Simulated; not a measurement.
# SiO2: symmetry broken, then relaxed, part 2 of 3

Aim: for SiO2, disturb the structure and relax it again and break the symmetry and see whether a relaxation comes back.

DFT LDA, scalar-relativistic, plane waves, PAW.

## (6) The disturbance

Cell sheared at random, sigma 0.1, atoms nudged by 0.01 Å. Displacements in the unstrained cell, with the mean shift removed:

```
atom  ux (Å)  uy (Å)  uz (Å)
 Si1   0.000  -0.002   0.001
 Si2   0.001   0.001  -0.001
  O3  -0.007  -0.021   0.001
  O4  -0.001   0.002   0.004
  O5   0.009   0.017  -0.008
  O6  -0.002   0.003   0.003
```

Strain (xx, yy, zz, yz, xz, xy; engineering shear): (0.0175, 0.0383, -0.0557, -0.0905, -0.2736, -0.0033).

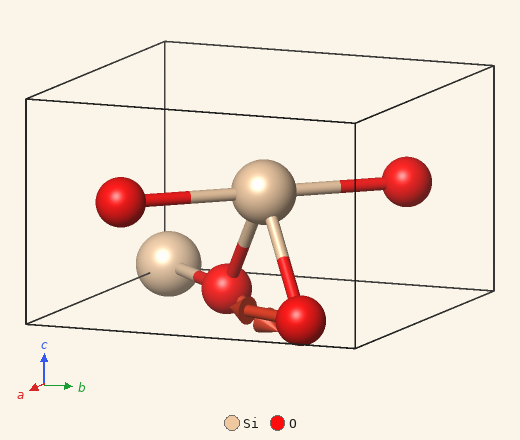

The displacements as arrows, enlarged. Each atom of the cell is drawn once.

## (7) Single point of the disturbed structure

The input, input.yaml:

```yaml
crystal:
  lattice:
    - [4.2272692384, -0.0069293217, -0.5684726777]
    - [-0.0069293217, 4.3137415374, -0.1879771549]
    - [-0.3641583107, -0.1204164173, 2.5132234177]
  atoms:
    - { symbol: Si, position: [0.4999917153, 0.4994455886, 0.5003065067] }
    - { symbol: Si, position: [0.0003468006, 0.0001744907, -0.0003398926] }
    - { symbol: O, position: [0.6927673569, 0.6893038717, 0.0002562474] }
    - { symbol: O, position: [0.1940993747, 0.8061708712, 0.5013943519] }
    - { symbol: O, position: [0.30778797, 0.3097375198, -0.002883548] }
    - { symbol: O, position: [0.8050067825, 0.1951676579, 0.5012663346] }
basis:
  ecutwfc: 420
kpoints:
  mp_grid: { grid: [6, 6, 8] }
hamiltonian:
  xc: lda
scf:
  occupations: { method: gaussian, width: 0.05 }
output:
  forces: true
  stress: true
  eigenvalues: true
```

The run is started by

```console
> dft run input.yaml --threads 1 --pin off --max-ram 2560MiB --backend cpu --events-out ev --progress --plain --runs-dir out
```

The program printed (excerpt; [...] marks lines left out):

```text
Warning: RAYON_NUM_THREADS=1 ignored (pool sized by the plan → 1); use --threads N
[...]
Pseudopotentials: kind: paw
Pseudopotential: Si, paw, valence charge 4, recommended cutoff 420 eV (normal), Si.paw
Pseudopotential: O, paw, valence charge 6, recommended cutoff 420 eV (normal), O.paw
Functional definition: SPW92
[...]
Crystal: 6 atoms, lattice volume = 44.840 Å³
Basis set: ecut = 420 eV, 877 PW (Γ)
[...]
--- Stress (GPa, compression-positive) ---
       38.754051      13.216809      79.093518
       13.216810      18.174972      32.405840
       79.093520      32.405841      72.436244
  P = ⅓ Tr σ = 43.1218 GPa (431.218 kbar)
--- Band table (eV; the first three rows and the last of 148) ---
  k-point 0: bands = ["-12.1271", "-8.6416", "-8.1332", "-7.9407", "0.0616", "3.3128", "3.8578", "3.9852", "5.6425", "7.1019", "7.4718", "8.1323", "8.2513", "9.6071", "10.5883", "11.1690", "16.0686", "17.7125", "19.2759", "20.2389", "21.6091"]
[...]
```

Wall time 16 s (1 thread of Arm Neoverse V2, shared host); peak memory 0.39 GiB.

## (8) Variant: mp_grid.grid [8, 8, 10], mp_grid.shift [0.5, 0.5, 0.5]

input.yaml, as its differences from that of step 7:

```diff
@@ -15,3 +15,3 @@
 kpoints:
-  mp_grid: { grid: [6, 6, 8] }
+  mp_grid: { grid: [8, 8, 10], shift: [0.5, 0.5, 0.5] }
 hamiltonian:
@@ -22,3 +22,3 @@
   forces: true
+  eigenvalues: true
   stress: true
-  eigenvalues: true
```

The run is started by

```console
> dft run input.yaml --threads 1 --pin off --max-ram 2560MiB --backend cpu --events-out ev --progress --plain --runs-dir out
```

The program printed (excerpt; [...] marks lines left out):

```text
Warning: RAYON_NUM_THREADS=1 ignored (pool sized by the plan → 1); use --threads N
[...]
Pseudopotentials: kind: paw
Pseudopotential: Si, paw, valence charge 4, recommended cutoff 420 eV (normal), Si.paw
Pseudopotential: O, paw, valence charge 6, recommended cutoff 420 eV (normal), O.paw
Functional definition: SPW92
[...]
Crystal: 6 atoms, lattice volume = 44.840 Å³
Basis set: ecut = 420 eV, 877 PW (Γ)
[...]
--- Stress (GPa, compression-positive) ---
       38.756552      13.217187      79.092996
       13.217187      18.177053      32.406016
       79.092998      32.406016      72.434733
  P = ⅓ Tr σ = 43.1228 GPa (431.228 kbar)
--- Band table (eV; the first three rows and the last of 320) ---
  k-point 0: bands = ["-12.0190", "-8.8633", "-8.1568", "-7.7602", "0.1283", "3.3442", "3.7175", "4.3003", "5.7570", "6.8525", "7.3913", "7.9675", "8.1991", "9.4669", "10.3396", "11.0732", "16.3114", "17.8650", "19.5138", "20.3392", "21.7067"]
[...]
```

Run time: 37 s. Hardware: 1 thread of Arm Neoverse V2, shared host; peak memory 0.53 GiB.

```
    run     ending  energy change  pressure (GPa)  gap (eV)  force (eV/Å)  cycles  time
 step 7  converged              0            43.1      4.90          5.74       7  16 s
variant  converged   0.0 meV/atom            43.1      5.17          5.74       7  37 s
```

Changing the k-point mesh moves the energy by 0.0 meV/atom, and the gap on the mesh goes from 4.90 to 5.17 eV. The energy is not variational in the mesh, so the sign tells nothing. A gap read on a mesh depends on which points the mesh holds, and a coarse mesh shifts the density too. Cost: 37 s against 16 s.

(Part 2 of 3 ends here.)
